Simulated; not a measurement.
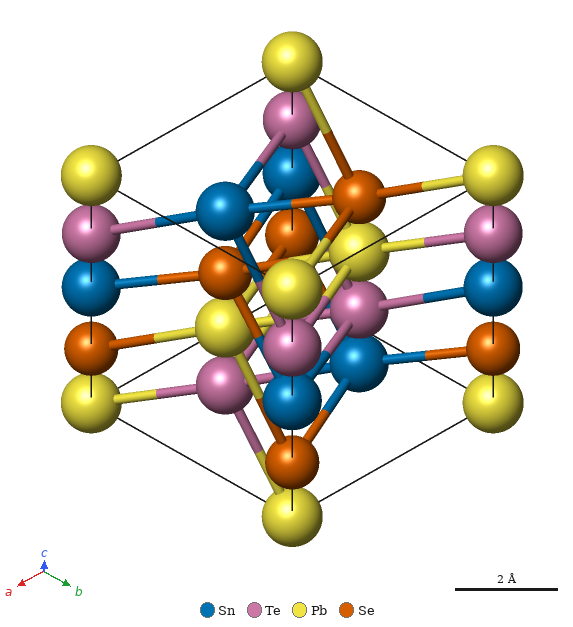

The structure above is drawn in ball-and-stick style and viewed along [111]. The conventional unit cell is outlined; an atom on or near a face, edge or corner is repeated at each equivalent position.

Cell constants: a = 4.56 Å, b = 4.56 Å, c = 22.32 Å, α = 90.00°, β = 90.00°, γ = 120.00°.

The composition is SnTePbSe.

**Identify the Bravais lattice.**

Rhombohedral (trigonal R) lattice; the crystal system is trigonal.

**What kind of network do the bonds form?**

The bonds build a three-dimensional framework.

Provenance: a structure listed in the Materials Project. The cell was then strained or its atoms displaced on purpose. It went into a calculation with the program.

Run time: the PBE single point behind this (4 atoms in its input) took 8.5 s on 4 threads of Arm Neoverse V2, with a peak memory of 0.59 GiB. The host was shared with other jobs. The program was a development build.
